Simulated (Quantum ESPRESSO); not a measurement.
# A series of single points on ZnF2

System: ZnF2 (P4₂/mnm, 6 atoms in the cell).
Method: Kohn-Sham DFT of a periodic cell, PBE, SSSP 1.3 efficiency PBE, no spin polarisation (Quantum ESPRESSO 7.5).

The 7 runs differ only in the geometry, by an even scaling of the cell at fixed fractional positions. The structure derives from an entry of the Crystallography Open Database.

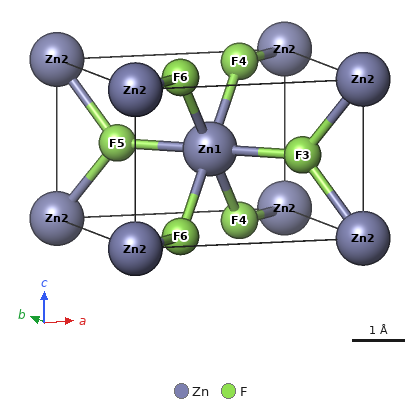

Figure 1. The structure of run 4 (ball-and-stick view of the cell of the calculation, seen slightly off an axis; atoms are numbered from 1 in the order of the input). An atom can appear more than once, as a periodic image.

**Input of run 4**
```
&CONTROL
  calculation = 'scf'
  prefix = 'pwscf'
  outdir = './tmp'
  pseudo_dir = './pseudo'
  tstress = .true.
  disk_io = 'nowf'
/
&SYSTEM
  ibrav = 0
  nat = 6
  ntyp = 2
  ecutwfc = 55
  ecutrho = 440
  nbnd = 45
  occupations = 'smearing'
  smearing = 'fd'
  degauss = 0.00367493
/
&ELECTRONS
  conv_thr = 1.2d-09
  electron_maxstep = 120
  mixing_beta = 0.5
/
ATOMIC_SPECIES
Zn    65.3800 Zn_pbe_v1.uspp.F.UPF
F     18.9984 f_pbe_v1.4.uspp.F.UPF
CELL_PARAMETERS angstrom
   4.7048000000    0.0000000000    0.0000000000
   0.0000000000    4.7048000000    0.0000000000
   0.0000000000    0.0000000000    3.1338000000
ATOMIC_POSITIONS crystal
Zn     0.5000000000    0.5000000000    0.5000000000
Zn     0.0000000000    0.0000000000    0.0000000000
F      0.8024000000    0.1976000000    0.5000000000
F      0.6976000000    0.6976000000    0.0000000000
F      0.1976000000    0.8024000000    0.5000000000
F      0.3024000000    0.3024000000    0.0000000000
K_POINTS automatic
6 6 9 0 0 0
```

Command:
```bash
OMP_NUM_THREADS=1 mpirun -n 2 pw.x -nk 2 -in pw.in > pw.out
```

Lattice vectors (Å) and fractional positions of run 4:
```
   4.704800    0.000000    0.000000
   0.000000    4.704800    0.000000
   0.000000    0.000000    3.133800
Zn  0.500000  0.500000  0.500000
Zn  0.000000  0.000000  0.000000
F   0.802400  0.197600  0.500000
F   0.697600  0.697600  0.000000
F   0.197600  0.802400  0.500000
F   0.302400  0.302400  0.000000
```

Run 6 differs from it as follows:
```diff
-   4.7048000000    0.0000000000    0.0000000000
-   0.0000000000    4.7048000000    0.0000000000
-   0.0000000000    0.0000000000    3.1338000000
+   4.7667123631    0.0000000000    0.0000000000
+   0.0000000000    4.7667123631    0.0000000000
+   0.0000000000    0.0000000000    3.1750389397
```

**Results, with one run withheld**

| run | volume per atom (Å³) | free energy per atom, from the lowest run given (meV) | pressure (GPa) | gap on the mesh (eV) |
| --- | --- | --- | --- | --- |
| 1 | 10.868 | 57.80 | 15.41 | 3.67 |
| 2 | 11.099 | 37.93 | 11.98 | 3.63 |
| 3 | 11.330 | 22.74 | 8.90 | 3.59 |
| 4 | 11.561 | 11.77 | 6.14 | 3.55 |
| 5 | 11.792 | 4.56 | 3.65 | 3.52 |
| 6 | 12.024 | ? | ? | ? |
| 7 | 12.255 | 0.00 | −0.59 | 3.45 |

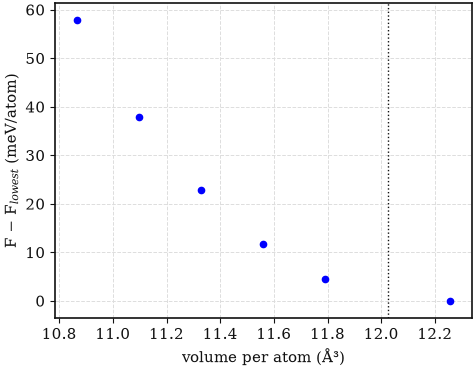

Figure 2. Free energy per atom of the runs given; the dotted line marks run 6.

What should run 6 give?

A cubic polynomial in V^(−2/3) (the Birch–Murnaghan form), fitted to the 6 runs given, misses them by at most 0.01 meV per atom. With x = V^(−2/3) − 0.19663 Å⁻², it reads F = 15.662 + 3999.1 x + 2.5702e+05 x² + 3.912e+05 x³ (meV per atom). At run 6 it gives 0.74 meV per atom, and the run itself gives 0.75. The slope of the fit gives a pressure −dF/dV of 1.54 GPa there, and the run prints 1.40 GPa. The two needn't agree exactly: the fit is approximate, and the printed stress carries an error of its own. The fit has its minimum at 12.199 Å³ per atom, where V d²F/dV² gives 103 GPa. Cell shape and fractional positions are held, so this is the stiffness under even scaling; the relaxed bulk modulus wasn't computed. The gap on the mesh goes, without turning, from 3.67 eV in run 1 to 3.45 eV in run 7; run 6 has 3.48 eV. These are gaps of this functional on this mesh, which can miss the band edges; they aren't the measured gap.

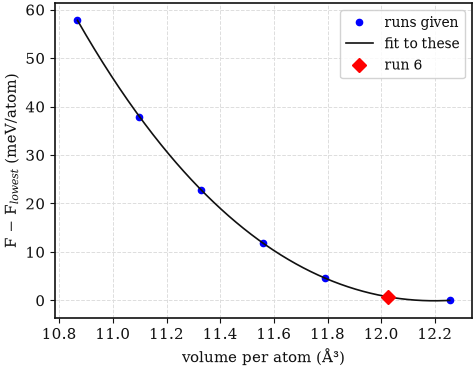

Figure 3. The fit and the withheld run.

**Some lines of the output (run 6)**
```
[...]
     unit-cell volume          =     486.8370 (a.u.)^3
     number of k points=    50  Fermi-Dirac smearing, width (Ry)=  0.0037
     total energy              =   -1117.75279734 Ry
     total energy              =   -1117.93067290 Ry
     total energy              =   -1117.95777694 Ry
     total energy              =   -1117.95845767 Ry
     total energy              =   -1117.95858801 Ry
     total energy              =   -1117.95859072 Ry
     total energy              =   -1117.95859106 Ry
     the Fermi energy is     6.4313 ev
!    total energy              =   -1117.95859108 Ry
     The total energy is F=E-TS. E is the sum of the following terms:
     Computing stress (Cartesian axis) and pressure
          total   stress  (Ry/bohr**3)                   (kbar)     P=       13.97
```

Timing: 7 timed runs behind this (PBE single point; inputs of 6 atoms) took 58 to 67 s of wall time each (median 63 s), on 2 MPI ranks of Intel Xeon Platinum 8259CL (Skylake/Cascade Lake). The hosts were shared with other jobs.
